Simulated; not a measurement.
## Geometry relaxation, with input and output: LaNbO$_{4}$ (part 1 of 2)

System: LaNbO$_{4}$ (C2/c, 12 atoms in the cell).
Method: DFT PBE, scalar-relativistic, plane waves, PAW, no spin polarisation.

The structure derives from an entry of the Crystallography Open Database. Figures and captions count atoms from 1; the log counts them from 0 in places.

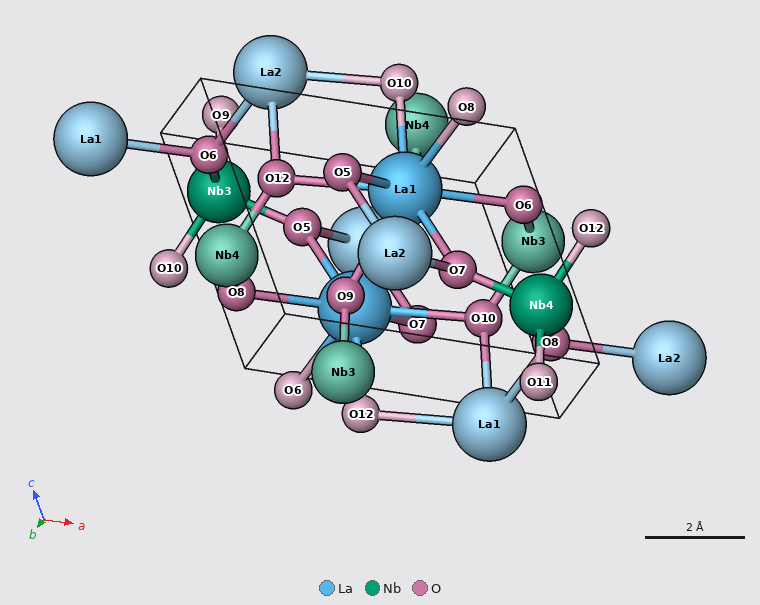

The input geometry (ball-and-stick view of the cell of the calculation, seen at an oblique angle; neighbours outside the cell are drawn fainter; atoms are numbered from 1 in the order of the input).

**Input**
```yaml
crystal:
  lattice:
    - [3.6829924241, -5.7786346921, 0.0]
    - [3.6829924241, 5.7786346921, 0.0]
    - [-3.4172470268, 0.0, 3.9441006008]
  atoms:
    - { symbol: La, position: [0.6304, 0.3696, 0.75] }
    - { symbol: La, position: [0.3696, 0.6304, 0.25] }
    - { symbol: Nb, position: [0.1047, 0.8953, 0.75] }
    - { symbol: Nb, position: [0.8953, 0.1047, 0.25] }
    - { symbol: O, position: [0.3513, 0.9335, 0.6597] }
    - { symbol: O, position: [0.0665, 0.6487, 0.8403] }
    - { symbol: O, position: [0.6487, 0.0665, 0.3403] }
    - { symbol: O, position: [0.9335, 0.3513, 0.1597] }
    - { symbol: O, position: [0.2643, 0.1887, 0.1768] }
    - { symbol: O, position: [0.8113, 0.7357, 0.3232] }
    - { symbol: O, position: [0.7357, 0.8113, 0.8232] }
    - { symbol: O, position: [0.1887, 0.2643, 0.6768] }
basis:
  ecutwfc: 420
  ecutrho_ratio: 4
kpoints:
  mp_grid: { grid: [6, 6, 6] }
hamiltonian:
  xc: pbe
scf:
  occupations: { method: gaussian, width: 0.05 }
output:
  forces: true
  stress: true
  eigenvalues: true
relax:
  f_tol: 0.01
  max_steps: 60
  cell: { stress_tol: 0.04 }
```

Run as:
```bash
dft run input.yaml --threads 4 --pin off --max-ram 8192MiB --backend cpu --events-out ev --progress --plain --runs-dir out
```

**The program's output**
```
Engine: dft, aarch64-unknown-linux-gnu
Pseudopotentials: kind: paw
Pseudopotential: La, paw, valence charge 11, recommended cutoff 420 eV (normal), La.paw
Pseudopotential: Nb, paw, valence charge 13, recommended cutoff 420 eV (normal), Nb.paw
Pseudopotential: O, paw, valence charge 6, recommended cutoff 420 eV (normal), O.paw
Functional definition: PBE
  parameter kappa = 0.804
  parameter beta = 0.06672455060314922
  exchange = pbe_x(kappa = kappa, mu = beta*pi^2/3)
  correlation = pbe_c(beta = beta)
Crystal: 12 atoms, lattice volume = 167.882 Å³
Basis set: ecut = 420 eV, 3283 PW (Γ), exchange–correlation on 96×96×72 points (8 copies of the dense FFT grid, shifted against one another)
Bands: 60, of which v1, the nominal top of the filled ones, is band 48 counted from 1 (47 counted from 0)
Symmetry: 4 space group operations
Space group: C2/c (ITA 15), of the structure as read, at distance tolerance 5.5e-5 Å
k-points: 68 of 216
Non-local potential: La, projectors of the file, l = 0: 3, l = 1: 2, l = 2: 2, l = 3: 3
Non-local potential: Nb, projectors of the file, l = 0: 3, l = 1: 2, l = 2: 2, l = 3: 1
Non-local potential: O, projectors of the file, l = 0: 2, l = 1: 2, l = 2: 1
PAW form: soft (Blöchl's): semilocal exchange-correlation on the pseudo side does not see the compensation charge
PAW one-centre angular grid: La, 590 points (default); XC on 64 Gauss nodes
PAW one-centre angular grid: Nb, 590 points (default); XC on 64 Gauss nodes
PAW one-centre angular grid: O, 110 points (default); XC on 64 Gauss nodes
Initial density: superposition of atomic densities (neutral atoms: chi_scale 0, normalization atom), corrected by the library's trained network
Initial wavefunctions: pseudopotential atomic-orbital guess
Functional: x = pbe(κ = 0.804, μ = 0.2195149727645171), c = pbe(β = 0.06672455060314922)
SCF iter   1: F=—  HF=-26161.926966 eV  |F-HF|=—  |Δ(HF+E_count)|=         —  Δρ=2.33e-3  dr2=3.86e-3  ethr=1.77e-3  ⟨swp⟩=5.4  Hψ=15706  notcnv=0
preconditioner: auto → Resta (q_TF=auto, 2.486 Å⁻¹)  ε∞=5.7  [insulator: Δε(μ)=3.813 eV  Ē_g=11.523 eV  σ=0.050 eV  W_gap=1.00  n_scr=36 (ndim 8)  ℏωp=25.0 eV  f_vac=0.030  D(μ)=0.00/eV (n_scr^D=0)  ε∞_Penn≈5.7]
SCF iter   2: F=—  HF=-26161.930339 eV  |F-HF|=—  |Δ(HF+E_count)|=   3.37e-3  Δρ=1.27e-3  dr2=9.34e-4  ethr=4.02e-6  ⟨swp⟩=2.9  Hψ=8513  notcnv=0  defer=105
SCF iter   3: F=—  HF=-26161.931674 eV  |F-HF|=—  |Δ(HF+E_count)|=   1.34e-3  Δρ=5.17e-4  dr2=3.38e-4  ethr=9.73e-7  ⟨swp⟩=2.0  Hψ=6131  notcnv=0  defer=105
SCF iter   4: F=—  HF=-26161.931711 eV  |F-HF|=—  |Δ(HF+E_count)|=   3.62e-5  Δρ=1.12e-4  dr2=2.23e-5  ethr=3.52e-7  ⟨swp⟩=2.0  Hψ=5534  notcnv=0  defer=105
SCF iter   5: F=—  HF=-26161.931649 eV  |F-HF|=—  |Δ(HF+E_count)|=   6.18e-5  Δρ=4.83e-5  dr2=3.83e-6  ethr=2.32e-8  ⟨swp⟩=2.0  Hψ=5224  notcnv=0  defer=105
SCF iter   6: F=—  HF=-26161.931651 eV  |F-HF|=—  |Δ(HF+E_count)|=   2.31e-6  Δρ=2.88e-5  dr2=1.31e-6  ethr=3.99e-9  ⟨swp⟩=2.0  Hψ=6142  notcnv=0  defer=110
SCF iter   7: F=-26161.931651 eV  HF=-26161.931651 eV  |F-HF|=6.52e-8  |Δ(HF+E_count)|=   1.31e-7  Δρ=6.90e-6  dr2=6.83e-8  ethr=1.04e-10  ⟨swp⟩=11.1  Hψ=22204  notcnv=0
SCF 1 converged in 7 iterations: F = -26161.931651 eV  dr2 = 6.83e-8
  greatest PAW one-centre occupation: 0.999 electrons in one spin orbital (limit 2), on the Nb atom at site 3 (counted from 0), in its partial waves of l = 0
relax step   1: F+E_penalty+E_count = -26161.93165117 eV  Δ(F+E_penalty+E_count) = +0.000e0 eV  max|allowed force component| = 1.495e0 eV/Å  Δτ_max = 0.0000 Å  P = +4.889 GPa  Ω = 167.882 Å³  (7 SCF iters, dr2 threshold 1.00e-7 eV, accepted)
Crystal: 12 atoms, lattice volume = 168.674 Å³
Basis set: ecut = 420 eV, 3303 PW (Γ), exchange–correlation on 96×96×72 points (8 copies of the dense FFT grid, shifted against one another)
Initial density: handed on by an earlier stage of this run
Initial wavefunctions: those handed on with the density
iter 1 solved again at ethr=3.27e-4 eV; its pass at ethr=3.10e-3 eV (dr2=3.14e-1 eV) is discarded
SCF iter   1: F=—  HF=-26161.938898 eV  |F-HF|=—  |Δ(HF+E_count)|=         —  Δρ=1.64e-2  dr2=3.15e-1  ethr=3.27e-4  ⟨swp⟩=1.6  Hψ=25750  notcnv=0
preconditioner: auto → Resta (q_TF=auto, 2.484 Å⁻¹)  ε∞=5.7  [insulator: Δε(μ)=3.489 eV  Ē_g=11.515 eV  σ=0.050 eV  W_gap=1.00  n_scr=36 (ndim 8)  ℏωp=24.9 eV  f_vac=0.030  D(μ)=0.00/eV (n_scr^D=0)  ε∞_Penn≈5.7]
SCF iter   2: F=—  HF=-26161.907664 eV  |F-HF|=—  |Δ(HF+E_count)|=   3.12e-2  Δρ=9.08e-3  dr2=8.62e-2  ethr=3.27e-4  ⟨swp⟩=5.8  Hψ=8021  notcnv=0  defer=1
SCF iter   3: F=—  HF=-26161.908826 eV  |F-HF|=—  |Δ(HF+E_count)|=   1.16e-3  Δρ=4.68e-3  dr2=3.56e-2  ethr=8.98e-5  ⟨swp⟩=3.9  Hψ=7224  notcnv=0  defer=57
SCF iter   4: F=—  HF=-26161.903154 eV  |F-HF|=—  |Δ(HF+E_count)|=   5.67e-3  Δρ=9.25e-4  dr2=1.61e-3  ethr=3.70e-5  ⟨swp⟩=2.0  Hψ=6336  notcnv=0  defer=60
SCF iter   5: F=—  HF=-26161.903334 eV  |F-HF|=—  |Δ(HF+E_count)|=   1.79e-4  Δρ=2.73e-4  dr2=1.39e-4  ethr=1.67e-6  ⟨swp⟩=2.1  Hψ=7191  notcnv=0  defer=60
SCF iter   6: F=—  HF=-26161.903353 eV  |F-HF|=—  |Δ(HF+E_count)|=   1.94e-5  Δρ=1.80e-4  dr2=5.34e-5  ethr=1.44e-7  ⟨swp⟩=2.0  Hψ=6314  notcnv=0  defer=60
SCF iter   7: F=—  HF=-26161.903349 eV  |F-HF|=—  |Δ(HF+E_count)|=   3.67e-6  Δρ=5.98e-5  dr2=6.11e-6  ethr=5.57e-8  ⟨swp⟩=2.0  Hψ=6051  notcnv=0  defer=60
SCF iter   8: F=-26161.903352 eV  HF=-26161.903352 eV  |F-HF|=2.65e-7  |Δ(HF+E_count)|=   2.45e-6  Δρ=1.41e-5  dr2=4.37e-7  ethr=1.25e-9  ⟨swp⟩=12.0  Hψ=21300  notcnv=0
SCF 2 converged in 8 iterations: F = -26161.903352 eV  dr2 = 4.37e-7
relax step   2: F+E_penalty+E_count = -26161.90335197 eV  Δ(F+E_penalty+E_count) = +2.830e-2 eV  max|allowed force component| = 9.060e-1 eV/Å  Δτ_max = 0.1928 Å  P = +1.789 GPa  Ω = 168.674 Å³  energy of the carried Pulay correction = -2.761e-3 eV  (8 SCF iters, dr2 threshold 1.20e-6 eV, rejected (line search))
[... from here on the SCF iterations and repeated set-up lines of each step are left out, up to the last step ...]
SCF 3 converged in 11 iterations: F = -26162.296065 eV  dr2 = 6.22e-11
relax step   3: F+E_penalty+E_count = -26162.29606519 eV  Δ(F+E_penalty+E_count) = -3.644e-1 eV  max|allowed force component| = 3.073e-1 eV/Å  Δτ_max = 0.0891 Å  P = +0.718 GPa  Ω = 170.006 Å³  energy of the carried Pulay correction = -7.371e-3 eV  (11 SCF iters, accepted)
SCF 4 converged in 7 iterations: F = -26162.311465 eV  dr2 = 1.07e-7
relax step   4: F+E_penalty+E_count = -26162.31146530 eV  Δ(F+E_penalty+E_count) = -1.540e-2 eV  max|allowed force component| = 2.695e-1 eV/Å  Δτ_max = 0.0147 Å  P = -0.049 GPa  Ω = 170.513 Å³  energy of the carried Pulay correction = -9.117e-3 eV  (7 SCF iters, dr2 threshold 1.20e-6 eV, accepted)
SCF 5 converged in 7 iterations: F = -26162.319486 eV  dr2 = 5.17e-7
relax step   5: F+E_penalty+E_count = -26162.31948552 eV  Δ(F+E_penalty+E_count) = -8.020e-3 eV  max|allowed force component| = 1.316e-1 eV/Å  Δτ_max = 0.0360 Å  P = +0.246 GPa  Ω = 170.846 Å³  energy of the carried Pulay correction = -1.026e-2 eV  (7 SCF iters, dr2 threshold 1.20e-6 eV, accepted)
SCF 6 converged in 8 iterations: F = -26162.324026 eV  dr2 = 9.28e-8
relax step   6: F+E_penalty+E_count = -26162.32402609 eV  Δ(F+E_penalty+E_count) = -4.541e-3 eV  max|allowed force component| = 9.389e-2 eV/Å  Δτ_max = 0.0364 Å  P = -0.022 GPa  Ω = 171.760 Å³  energy of the carried Pulay correction = -1.339e-2 eV  (8 SCF iters, dr2 threshold 1.08e-6 eV, accepted)
SCF 7 converged in 6 iterations: F = -26162.326377 eV  dr2 = 5.31e-7
relax step   7: F+E_penalty+E_count = -26162.32637730 eV  Δ(F+E_penalty+E_count) = -2.351e-3 eV  max|allowed force component| = 1.016e-1 eV/Å  Δτ_max = 0.0161 Å  P = +0.044 GPa  Ω = 171.744 Å³  energy of the carried Pulay correction = -1.333e-2 eV  (6 SCF iters, dr2 threshold 7.36e-7 eV, accepted)
SCF 8 converged in 7 iterations: F = -26162.328055 eV  dr2 = 2.02e-7
relax step   8: F+E_penalty+E_count = -26162.32805489 eV  Δ(F+E_penalty+E_count) = -1.678e-3 eV  max|allowed force component| = 4.270e-2 eV/Å  Δτ_max = 0.0334 Å  P = +0.054 GPa  Ω = 172.090 Å³  energy of the carried Pulay correction = -1.452e-2 eV  (7 SCF iters, dr2 threshold 6.45e-7 eV, accepted)
SCF 9 converged in 7 iterations: F = -26162.327416 eV  dr2 = 8.59e-8
relax step   9: F+E_penalty+E_count = -26162.32741581 eV  Δ(F+E_penalty+E_count) = +6.391e-4 eV  max|allowed force component| = 3.296e-2 eV/Å  Δτ_max = 0.0231 Å  P = -0.102 GPa  Ω = 172.418 Å³  energy of the carried Pulay correction = -1.563e-2 eV  (7 SCF iters, dr2 threshold 1.14e-7 eV, accepted)
SCF 10 converged in 6 iterations: F = -26162.328152 eV  dr2 = 4.25e-8
relax step  10: F+E_penalty+E_count = -26162.32815229 eV  Δ(F+E_penalty+E_count) = -7.365e-4 eV  max|allowed force component| = 3.691e-2 eV/Å  Δτ_max = 0.0033 Å  P = +0.212 GPa  Ω = 172.212 Å³  energy of the carried Pulay correction = -1.493e-2 eV  (6 SCF iters, dr2 threshold 6.79e-8 eV, accepted)
SCF 11 converged in 5 iterations: F = -26162.327801 eV  dr2 = 5.07e-8
relax step  11: F+E_penalty+E_count = -26162.32780132 eV  Δ(F+E_penalty+E_count) = +3.510e-4 eV  max|allowed force component| = 9.949e-3 eV/Å  Δτ_max = 0.0023 Å  P = -0.035 GPa  Ω = 172.378 Å³  energy of the carried Pulay correction = -1.550e-2 eV  (5 SCF iters, dr2 threshold 1.75e-7 eV, accepted)
SCF 12 converged in 6 iterations: F = -26162.328033 eV  dr2 = 1.29e-9
relax step  12: F+E_penalty+E_count = -26162.32803318 eV  Δ(F+E_penalty+E_count) = -2.319e-4 eV  max|allowed force component| = 1.725e-3 eV/Å  Δτ_max = 0.0025 Å  P = -0.002 GPa  Ω = 172.321 Å³  energy of the carried Pulay correction = -1.530e-2 eV  (6 SCF iters, dr2 threshold 5.26e-9 eV, accepted)
SCF 13 converged in 8 iterations: F = -26162.353975 eV  dr2 = 2.20e-11
relax step  13: F+E_penalty+E_count = -26162.35397455 eV  Δ(F+E_penalty+E_count) = -2.594e-2 eV  max|allowed force component| = 1.542e-3 eV/Å  Δτ_max = 0.0000 Å  P = +0.243 GPa  Ω = 172.321 Å³  stress off target by 5.03e-1 GPa  SCF on the basis re-selected at this cell (its energy is not comparable with the rows above)  (8 SCF iters)
SCF 14 converged in 7 iterations: F = -26162.356182 eV  dr2 = 3.42e-7
relax step  14: F+E_penalty+E_count = -26162.35618171 eV  Δ(F+E_penalty+E_count) = -2.207e-3 eV  max|allowed force component| = 9.223e-3 eV/Å  Δτ_max = 0.0437 Å  P = +0.041 GPa  Ω = 172.953 Å³  energy of the carried Pulay correction = -2.143e-3 eV  (7 SCF iters, dr2 threshold 6.33e-7 eV, accepted)
SCF 15 converged in 8 iterations: F = -26162.356075 eV  dr2 = 4.08e-9
relax step  15: F+E_penalty+E_count = -26162.35607464 eV  Δ(F+E_penalty+E_count) = +1.071e-4 eV  max|allowed force component| = 3.885e-3 eV/Å  Δτ_max = 0.0146 Å  P = +0.009 GPa  Ω = 173.096 Å³  energy of the carried Pulay correction = -2.634e-3 eV  (8 SCF iters, dr2 threshold 1.77e-8 eV, accepted)
SCF 16 converged in 9 iterations: F = -26162.355963 eV  dr2 = 4.26e-11
relax step  16: F+E_penalty+E_count = -26162.35596252 eV  Δ(F+E_penalty+E_count) = +1.121e-4 eV  max|allowed force component| = 3.823e-3 eV/Å  Δτ_max = 0.0053 Å  P = -0.010 GPa  Ω = 173.134 Å³  energy of the carried Pulay correction = -2.763e-3 eV  (9 SCF iters, accepted)
SCF 17 converged in 6 iterations: F = -26162.360459 eV  dr2 = 6.58e-11
relax step  17: F+E_penalty+E_count = -26162.36045919 eV  Δ(F+E_penalty+E_count) = -4.497e-3 eV  max|allowed force component| = 3.922e-3 eV/Å  Δτ_max = 0.0000 Å  P = +0.012 GPa  Ω = 173.134 Å³  stress off target by 1.20e-1 GPa  SCF on the basis re-selected at this cell (its energy is not comparable with the rows above)  (6 SCF iters)
SCF 18 converged in 8 iterations: F = -26162.360737 eV  dr2 = 2.61e-9
relax step  18: F+E_penalty+E_count = -26162.36073692 eV  Δ(F+E_penalty+E_count) = -2.777e-4 eV  max|allowed force component| = 1.417e-3 eV/Å  Δτ_max = 0.0157 Å  P = -0.003 GPa  Ω = 173.208 Å³  energy of the carried Pulay correction = -2.501e-4 eV  (8 SCF iters, dr2 threshold 3.61e-8 eV, accepted)
SCF 19 converged in 5 iterations: F = -26162.361166 eV  dr2 = 5.28e-11
relax step  19: F+E_penalty+E_count = -26162.36116551 eV  Δ(F+E_penalty+E_count) = -4.286e-4 eV  max|allowed force component| = 1.444e-3 eV/Å  Δτ_max = 0.0000 Å  P = -0.001 GPa  Ω = 173.208 Å³  stress off target by 4.11e-2 GPa  SCF on the basis re-selected at this cell (its energy is not comparable with the rows above)  (5 SCF iters)
SCF 20 converged in 8 iterations: F = -26162.360097 eV  dr2 = 3.55e-9
relax step  20: F+E_penalty+E_count = -26162.36009703 eV  Δ(F+E_penalty+E_count) = +1.068e-3 eV  max|allowed force component| = 1.337e-1 eV/Å  Δτ_max = 0.0108 Å  P = -0.163 GPa  Ω = 173.178 Å³  energy of the carried Pulay correction = +1.007e-4 eV  (8 SCF iters, dr2 threshold 4.23e-9 eV, rejected (line search))
SCF 21 converged in 10 iterations: F = -26162.361267 eV  dr2 = 2.49e-12
relax step  21: F+E_penalty+E_count = -26162.36126685 eV  Δ(F+E_penalty+E_count) = -1.013e-4 eV  max|allowed force component| = 8.895e-4 eV/Å  Δτ_max = 0.0054 Å  P = +0.003 GPa  Ω = 173.208 Å³  energy of the carried Pulay correction = -5.496e-7 eV  (10 SCF iters, accepted)
SCF 22 converged in 9 iterations: F = -26162.361211 eV  dr2 = 4.63e-11
relax step  22: F+E_penalty+E_count = -26162.36121067 eV  Δ(F+E_penalty+E_count) = +5.618e-5 eV  max|allowed force component| = 3.572e-3 eV/Å  Δτ_max = 0.0066 Å  P = -0.018 GPa  Ω = 173.233 Å³  energy of the carried Pulay correction = -8.468e-5 eV  (9 SCF iters, accepted)
SCF 23 converged in 4 iterations: F = -26162.361452 eV  dr2 = 4.70e-11
relax step  23: F+E_penalty+E_count = -26162.36145186 eV  Δ(F+E_penalty+E_count) = -2.412e-4 eV  max|allowed force component| = 3.578e-3 eV/Å  Δτ_max = 0.0000 Å  P = -0.017 GPa  Ω = 173.233 Å³  stress off target by 4.84e-2 GPa  SCF on the basis re-selected at this cell (its energy is not comparable with the rows above)  (4 SCF iters)
SCF 24 converged in 6 iterations: F = -26162.361525 eV  dr2 = 2.39e-9
relax step  24: F+E_penalty+E_count = -26162.36152491 eV  Δ(F+E_penalty+E_count) = -7.306e-5 eV  max|allowed force component| = 1.868e-4 eV/Å  Δτ_max = 0.0018 Å  P = -0.000 GPa  Ω = 173.218 Å³  energy of the carried Pulay correction = +5.150e-5 eV  (6 SCF iters, dr2 threshold 5.87e-9 eV, accepted)
iter 1 solved again at ethr=7.42e-8 eV; its pass at ethr=3.10e-3 eV (dr2=7.12e-5 eV) is discarded
SCF iter   1: F=—  HF=-26162.361639 eV  |F-HF|=—  |Δ(HF+E_count)|=         —  Δρ=1.73e-5  dr2=1.84e-8  ethr=7.42e-8  ⟨swp⟩=5.9  Hψ=31614  notcnv=0
eigensolver tolerance schedule: the retry pair's looser diagonalisation over-reported the residual by 3865.25 of it (diagonalisation noise at 0.10 of the residual, at the tolerance the schedule requests for it); recorded, not acted on — ethr = c·dr2/N_el stays at c = 1.0e-1
preconditioner: auto → Resta (q_TF=auto, 2.473 Å⁻¹)  ε∞=5.5  [insulator: Δε(μ)=4.155 eV  Ē_g=11.543 eV  σ=0.050 eV  W_gap=1.00  n_scr=36 (ndim 8)  ℏωp=24.6 eV  f_vac=0.028  D(μ)=0.00/eV (n_scr^D=0)  ε∞_Penn≈5.5]
SCF iter   2: F=—  HF=-26162.361483 eV  |F-HF|=—  |Δ(HF+E_count)|=   1.56e-4  Δρ=8.75e-6  dr2=4.66e-9  ethr=1.92e-11  ⟨swp⟩=2.9  Hψ=7781  notcnv=0
SCF iter   3: F=—  HF=-26162.361485 eV  |F-HF|=—  |Δ(HF+E_count)|=   1.94e-6  Δρ=1.79e-6  dr2=2.11e-9  ethr=4.86e-12  ⟨swp⟩=2.0  Hψ=6656  notcnv=0
SCF iter   4: F=-26162.361485 eV  HF=-26162.361485 eV  |F-HF|=1.89e-10  |Δ(HF+E_count)|=   5.02e-8  Δρ=1.56e-7  dr2=4.09e-11  ethr=1.00e-12  ⟨swp⟩=8.2  Hψ=19344  notcnv=0
SCF 25 converged in 4 iterations: F = -26162.361485 eV  dr2 = 4.09e-11
relax step  25: F+E_penalty+E_count = -26162.36148506 eV  Δ(F+E_penalty+E_count) = +3.985e-5 eV  max|allowed force component| = 1.837e-4 eV/Å  Δτ_max = 0.0000 Å  P = -0.000 GPa  Ω = 173.218 Å³  stress off target by 7.05e-3 GPa  SCF on the basis re-selected at this cell (its energy is not comparable with the rows above)  (4 SCF iters)
```

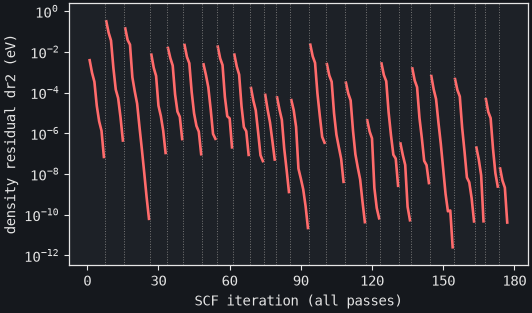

Convergence of the self-consistent field: density residual dr2 against the SCF iteration. The dotted lines part the SCF passes of the relaxation: geometry steps, rejected trials and re-solves on a re-selected basis. The 25 passes take 4 to 11 iterations each, 177 in all.

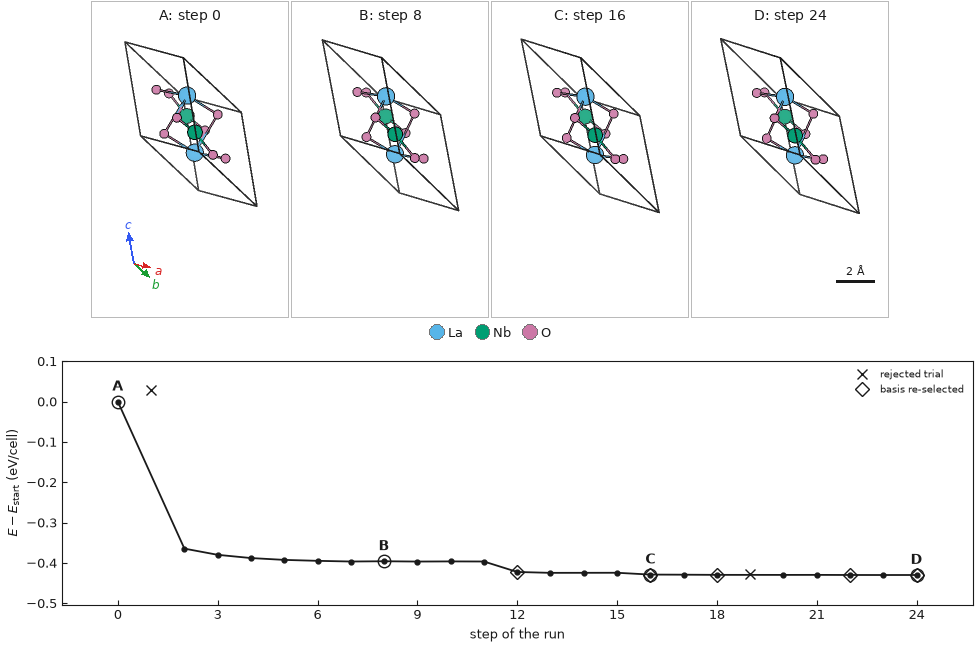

Frames of the relaxation (ball-and-stick view of the cell of the calculation, seen slightly off an axis) above the curves, on which the letters mark them (the first geometry is step 0 here and step 1 in the log).

The PBE cell relaxation behind this (12 atoms in its input) took 5.9 min (wall time) on 4 threads of Arm Neoverse V1, with a peak memory of 0.97 GiB. The host was shared, and the program was a development build.
